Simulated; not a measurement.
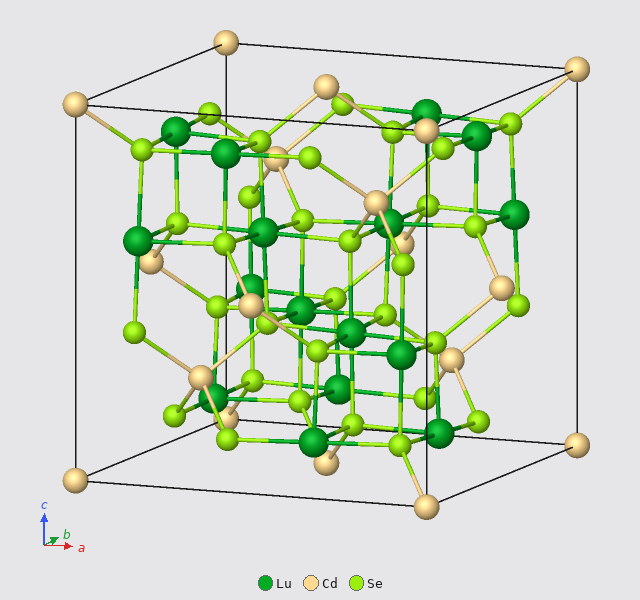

Crystal structure, ball-and-stick style, seen slightly off an axis. The lines enclose the conventional unit cell; boundary atoms appear with their images.

The composition is Lu$_{2}$CdSe$_{4}$.

Q: Give the prototype.

A: Spinel.

Q: What lies around Se?

A: Each Se has three Lu and one Cd.

Q: To which atoms is each Lu bonded?

A: Each Lu has six Se in an octahedral arrangement.

Q: Describe the bonded network.

A: The bonds build a three-dimensional framework.

Provenance: a structure listed in the Materials Project. Earlier steps of the study may have refined or changed the cell and positions. An electronic-structure calculation with the program was run on it.

The PBE0 single point behind this (14 atoms in its input) took 88 s of wall time on one NVIDIA H100 GPU, with 2 threads of AMD EPYC 7R13 (Zen 3). The host was shared, and the program was a development build.
